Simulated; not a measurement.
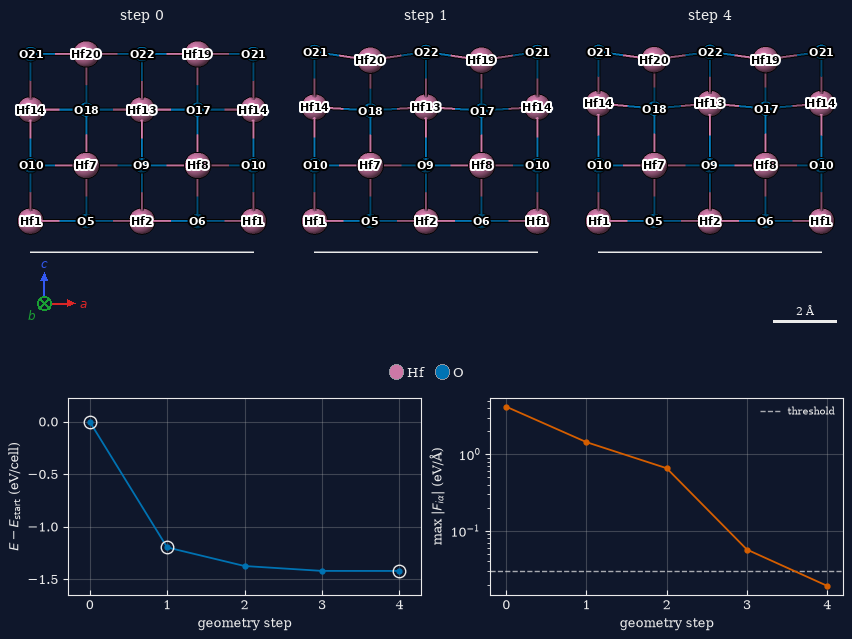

Frames of a constrained relaxation of a slab of composition HfO₂ (cut from the Fm-3m phase), marked on the history of the run. Style: ball-and-stick. Shown: the cell of the calculation, outlined in the plane, without the vacuum (origin shifted), along the b axis.

Case: clean slab, lower planes held. The slab is the (1 1 0) face of HfO2. 12 atoms are held fixed.

These are results of DFT PBE+D3(BJ), scalar-relativistic, plane waves, PAW, not measurements.

Input
```yaml
crystal:
  lattice:
    - [7.1741418973, 0.0, 0.0]
    - [0.0, 5.0728843847, 0.0]
    - [0.0, 0.0, 21.3806064229]
  atoms:
    - { symbol: Hf, position: [0.25, 0.5, 0.374170865] }
    - { symbol: Hf, position: [0.75, 0.5, 0.374170865] }
    - { symbol: O, position: [0.5, 0.75, 0.374170865] }
    - { symbol: O, position: [0.0, 0.75, 0.374170865] }
    - { symbol: O, position: [0.5, 0.25, 0.374170865] }
    - { symbol: O, position: [0.0, 0.25, 0.374170865] }
    - { symbol: Hf, position: [0.5, 0.0, 0.458056955] }
    - { symbol: Hf, position: [0.0, 0.0, 0.458056955] }
    - { symbol: O, position: [0.75, 0.25, 0.458056955] }
    - { symbol: O, position: [0.25, 0.25, 0.458056955] }
    - { symbol: O, position: [0.75, 0.75, 0.458056955] }
    - { symbol: O, position: [0.25, 0.75, 0.458056955] }
    - { symbol: Hf, position: [0.75, 0.5, 0.541943045] }
    - { symbol: Hf, position: [0.25, 0.5, 0.541943045] }
    - { symbol: O, position: [0.0, 0.75, 0.541943045] }
    - { symbol: O, position: [0.5, 0.75, 0.541943045] }
    - { symbol: O, position: [0.0, 0.25, 0.541943045] }
    - { symbol: O, position: [0.5, 0.25, 0.541943045] }
    - { symbol: Hf, position: [0.0, 0.0, 0.625829135] }
    - { symbol: Hf, position: [0.5, 0.0, 0.625829135] }
    - { symbol: O, position: [0.25, 0.25, 0.625829135] }
    - { symbol: O, position: [0.75, 0.25, 0.625829135] }
    - { symbol: O, position: [0.25, 0.75, 0.625829135] }
    - { symbol: O, position: [0.75, 0.75, 0.625829135] }
basis:
  ecutwfc: 420
kpoints:
  mp_grid: { grid: [2, 3, 1] }
hamiltonian:
  xc: pbe
  dispersion: d3bj
scf:
  occupations: { method: gaussian, width: 0.05 }
output:
  forces: true
  eigenvalues: true
  write_density: true
  write_potential: true
  elf: true
  volumetric_format: npy
relax:
  adjacent_minimum: "off"
  f_tol: 0.03
  max_steps: 70
  constraints: [{ sites: [0, 1, 2, 3, 4, 5, 6, 7, 8, 9, 10, 11] }]
efield:
  axis: 3
  dipole_correction: true
  ramp_width: 0.04
```

Command:
```bash
dft run input.yaml --threads 4 --pin off --max-ram 10240MiB --backend cpu --events-out ev --progress --plain --runs-dir out
```

Question: Describe the path.

Answer: The largest moves, 0.20 Å, are those of Hf13 and Hf14. Hf13 goes along the normal (+c). Largest moves by element: Hf 0.20 Å, O 0.08 Å. The lattice vectors keep their values. Some distances before and after: Hf13–Hf19 3.587 → 3.412 Å, O10–Hf14 2.197 → 2.364 Å, O15–Hf19 2.197 → 2.030 Å, Hf13–O22 2.197 → 2.119 Å. Among the angles between lasting bonds that change: O21–Hf19–O24 180.0° → 166.9°, O15–Hf19–O17 70.5° → 78.2°, O15–Hf19–O21 109.5° → 116.2°. The energy falls by 1.421 eV per cell of the calculation in 4 geometry steps. The largest force component left free by the constraints goes from 4.2 to 0.019 eV/Å. The run took 3.1 min on 4 threads of Intel(R) Xeon(R) Processor @ 2.50GHz (Skylake/Cascade Lake), on a shared host, peak memory 2.2 GiB. From step 0 to 1: Hf atoms move most (0.20 Å), energy −1.197 eV per cell of the calculation. From step 1 to 4: Hf atoms move most (0.12 Å), energy −0.224 eV per cell of the calculation.

```tsv
step	E − E(0), meV/atom	largest force component, eV/Å
0	0.00	4.1961
1	-49.88	1.4452
2	-57.26	0.6595
3	-59.20	0.0571
4	-59.21	0.0192
```
